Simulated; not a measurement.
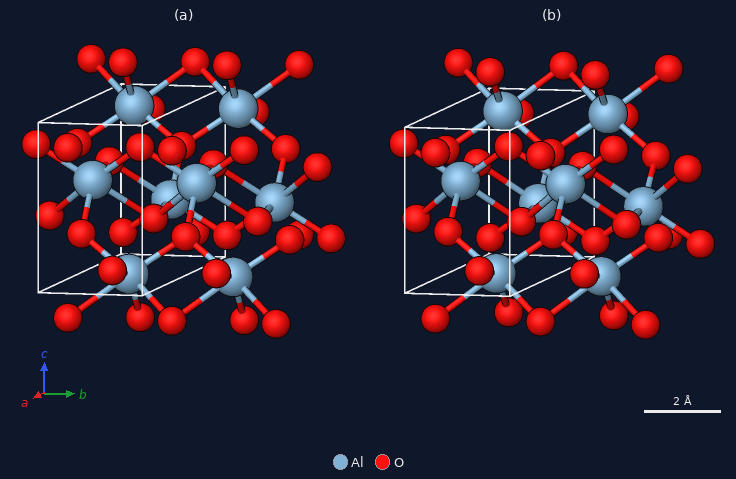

The structure of a crystal of AlO₂ (set up in Pnma) before (left) and after (right) a relaxation, at one scale.

Style: ball-and-stick. Shown: the cell of the calculation, repeated 1 × 2 × 1 with one cell outlined, slightly off an axis.

Case: volume × 0.91, shape and atoms relaxed.

Computed with DFT PBEsol, scalar-relativistic, plane waves, PAW. Set-up: plane-wave cutoff 420 eV; k-point mesh 4 × 12 × 8; occupations gaussian; smearing width 0.1 eV; collinear spin; cell relaxed at fixed volume; force threshold 0.01 eV/Å; at most 30 steps.

**Describe what moved and what it gained.**

Over 7 accepted moves (10 points after the start) the energy falls by 6.4 meV per atom. The largest force component goes from 0.27 to 0.0011 eV/Å. The pressure goes from 10.04 to 2.87 GPa. The line search rejected the trial step at point 4 of the run, counted from 0. At 2 points the geometry stayed and the basis and grid were re-selected for the new cell (energy shift of 0.2 meV per atom at most each time). The largest moves relative to the cell, 0.13 Å, are those of O atoms. By element the largest moves are O 0.13 Å, Al 0.07 Å. The drawn cell changes at constant volume: a 9.083 → 9.219 Å (+1.5 %), b 2.832 → 2.859 Å (+1.0 %), c 4.523 → 4.413 Å (−2.4 %). Among the contacts that change: Al–O 1.776 → 1.809 Å, Al–O 1.857 → 1.878 Å. Bond angles that change, for instance: O–Al–O 142.7° → 147.2°, O–Al–O 66.8° → 69.1°, Al–O–Al 113.2° → 110.9°. The space group stays Pnma (No. 62).

Timing: the PBEsol fixed-volume relaxation behind this (12 atoms in its input) took 3.2 min of wall time on 2 threads of Intel Xeon 6975P-C (Granite Rapids), with a peak memory of 0.95 GiB. Launch command: `dft run input.yaml --threads 2 --pin off --max-ram 5120MiB --backend cpu --events-out ev --progress --plain --runs-dir out`. The host was shared with other jobs. The program was a development build.
